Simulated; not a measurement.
System: Fe.

Input

```
crystal:
  lattice:
    - [2.3991624448, 0.0, 0.0]
    - [1.1931936974, 2.3428435102, 0.0]
    - [0.007208989, -0.000159873, 4.2444074556]
  atoms:
    - { symbol: Fe, position: [0.13699537, 0.22948466, 0.2499991], spin: 3.0 }
    - { symbol: Fe, position: [0.86300463, 0.77051534, 0.7500009], spin: 3.0 }
hamiltonian:
  xc: lda
  pseudopotentials: { kind: paw }
magnetization:
  spin_polarized: true
kpoints:
  mp_grid: { grid: [12, 11, 6] }
scf:
  occupations: { method: fermi_dirac, width: 0.05 }
output:
  forces: true
  stress: true
  eigenvalues: true
  write_density: true
  write_potential: true
  elf: true
  volumetric_format: npy
```

Run with:

```sh
dft run input.yaml --threads 2 --pin off --max-ram 5632MiB --backend cpu --events-out ev --progress --plain --runs-dir out
```

Below, planes, directions and counts refer to the cell of the magnetic structure (a = 2.40 Å, b = 4.69 Å, c = 4.24 Å, α = 90.00°, β = 89.90°, γ = 90.16°).

Space group P-1; a structure from a database of computed crystals, not necessarily the ambient phase; computed pressure about −18 GPa in this cell; spin-polarised.

Method: Kohn-Sham DFT of a periodic cell, LDA, built-in PAW.

Q: Predict the valence pseudo-density, electron localisation function and spin density between the atoms.

A: Fe–Fe (2.40 Å): ρ is about 0.41 e/Å³ halfway; the ELF is about 0.25 at the midpoint; no localised pair shows between them.
The spin density sits on Fe: +2.4 μB (×4) in one cell of 4 atoms: parallel moments (a ferromagnetic arrangement) in this solution. The cell of the calculation (2 atoms) carries 4.8 μB of net spin moment.

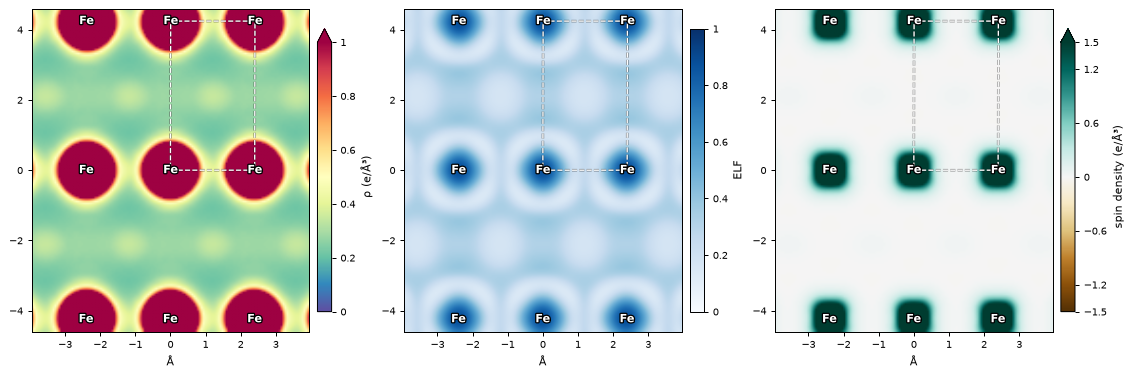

Computed valence pseudo-density, electron localisation function and spin density on the (010) plane of the cell of the magnetic structure, in this order. 

Core electrons are frozen (PAW), and the valence fields are smoothed inside the atomic spheres.

Run time: the LDA single point behind this (2 atoms in its input) needed 46 s of wall time on 2 threads of Intel Xeon at 2.5 GHz (Skylake/Cascade Lake), with a peak memory of 0.63 GiB. The host was shared, and the program was a development build.
